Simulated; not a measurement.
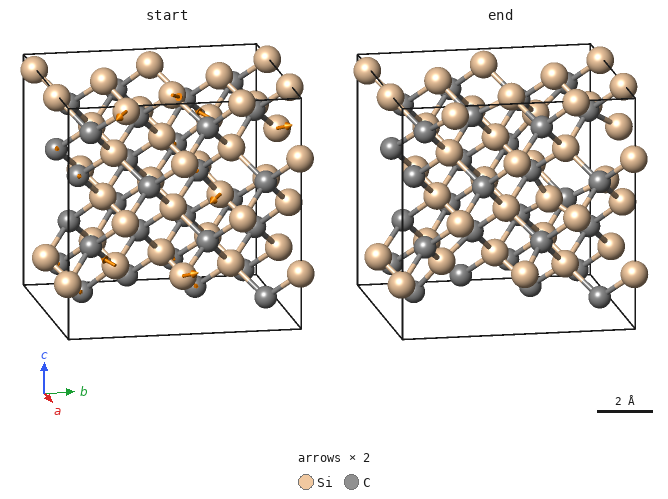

The structure of a defect cell of composition Si16C15 (cell charge +4) before (left) and after (right) a relaxation, at one scale. The orange arrows give the displacements, 2 times their true length.

A ball-and-stick model of the larger cell on standard axes (2 times the calculation's cell) (origin shifted), seen from a free direction.

These are results of an electronic-structure code, DFT PBEsol, scalar-relativistic, plane waves, PAW, not measurements. (plane-wave cutoff 420 eV; k-point mesh 2 × 2 × 2; occupations gaussian; smearing width 0.02 eV; mesh shifted by (0.5, 0.5, 0.5); collinear spin; atoms relaxed in a fixed cell; force threshold 0.03 eV/Å; at most 40 steps)

> What changed between the two?

The energy falls by 1.168 eV per cell of the calculation in 5 accepted moves (9 points after the start). The largest force component goes from 0.97 to 0.025 eV/Å. The line search rejected the trial steps at points 4, 6 of the run, counted from 0. 2 steps only repeated the SCF at the same geometry. A Si atom moves most: 0.37 Å along [−2 −2 1]. Largest moves by element: Si 0.37 Å, C 0.09 Å. The cell doesn't change. Near-neighbour distances that change, for instance: Si–Si 2.993 → 3.693 Å, Si–Si 3.025 → 3.693 Å, C–Si 1.919 → 1.810 Å, C–Si 1.896 → 1.810 Å. Among the angles between lasting bonds that change: Si–C–Si 108.7° → 98.0°, Si–C–Si 108.5° → 98.0°, Si–C–Si 107.4° → 98.0°. The program noted that the starting moments weren't kept.

Limits of the set-up: the periodic images lie only 7.5 Å apart, so the values are limited by the cell's size; the cell is charged, on a uniform background, and energies carry no finite-size correction.

Cost: the PBEsol relaxation behind this (31 atoms in its input) took 62 s of wall time on 8 threads of Arm Neoverse V2, with a peak memory of 1.4 GiB. Command: `dft run input.yaml --threads 8 --pin off --max-ram 16384MiB --backend cpu --events-out ev --progress --plain --runs-dir out`. The host was shared, so the time is rough. The program was a development build.
